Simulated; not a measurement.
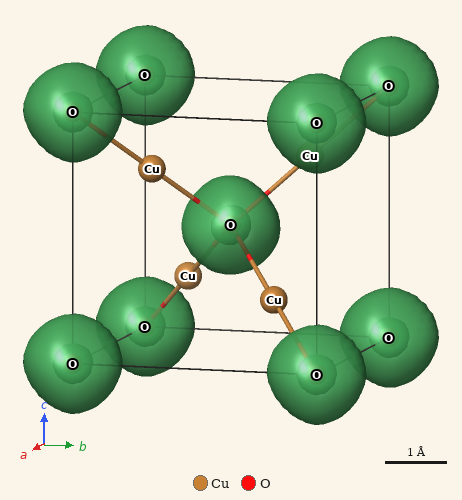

*Cu₂O. Isosurface of the ELF at 0.65 (green), seen slightly off an axis. Core shells and regions of very low density are left out. Sticks mark near contacts.*

Space group Pn-3m; computed without spin polarisation.

Method: DFT PBEsol, scalar-relativistic, plane waves, PAW.

The calculation's input:

```
crystal:
  lattice:
    - [4.2223527961, 0.0, 0.0]
    - [0.0, 4.2223527961, 0.0]
    - [0.0, 0.0, 4.2223527961]
  atoms:
    - { symbol: Cu, position: [0.25, 0.25, 0.25] }
    - { symbol: Cu, position: [0.25, 0.75, 0.75] }
    - { symbol: Cu, position: [0.75, 0.75, 0.25] }
    - { symbol: Cu, position: [0.75, 0.25, 0.75] }
    - { symbol: O, position: [0.0, 0.0, 0.0] }
    - { symbol: O, position: [0.5, 0.5, 0.5] }
basis:
  ecutwfc: 420
kpoints:
  mp_grid: { grid: [8, 8, 8] }
  band_path:
    path:
      - [[0.0, 0.0, 0.0], [0.0, 0.5, 0.0], [0.5, 0.5, 0.0], [0.0, 0.0, 0.0], [0.5, 0.5, 0.5], [0.0, 0.5, 0.0]]
      - [[0.5, 0.5, 0.5], [0.5, 0.5, 0.0]]
    npoints: 14
hamiltonian:
  xc: pbesol
scf:
  occupations: { method: gaussian, width: 0.02 }
  n_extra_bands: 15
output:
  forces: true
  stress: true
  eigenvalues: true
  populations: true
  dos: { projected: true, de: 0.02, nscf_kmesh: { grid: [12, 12, 12] } }
  bader: true
  write_density: true
  write_potential: true
  elf: true
  volumetric_format: npy
```

Command:

```sh
dft run input.yaml --threads 1 --pin off --max-ram 2560MiB --backend cpu --events-out ev --progress --plain --runs-dir out
```

Below, planes, directions and counts refer to the conventional cell (a = 4.22 Å, b = 4.22 Å, c = 4.22 Å, α = 90.00°, β = 90.00°, γ = 90.00°).

Where are the electrons localised?

Answer. The ELF exceeds this value in two regions wrapped around O (the valence shell of each), counted in one cell of 6 atoms. Regions shared between cells count once.

Values along some short contacts:
Cu–O (1.83 Å): the ELF peaks at about 0.85 in the valence shell of O, 0.6 Å from its nucleus, and is about 0.25 at the midpoint (no localised pair shows between them).

How much charge does the calculation move between the atoms?

Answer. Electrons move from Cu towards O. Bader charges: Cu +0.54 and O −1.07 e.

A run of the PBEsol single point behind this (6 atoms in its input) took 45 s of wall time on one thread of Intel Xeon 6975P-C (Granite Rapids), with a peak memory of 0.53 GiB. The host was shared with other jobs. The program was a development build.
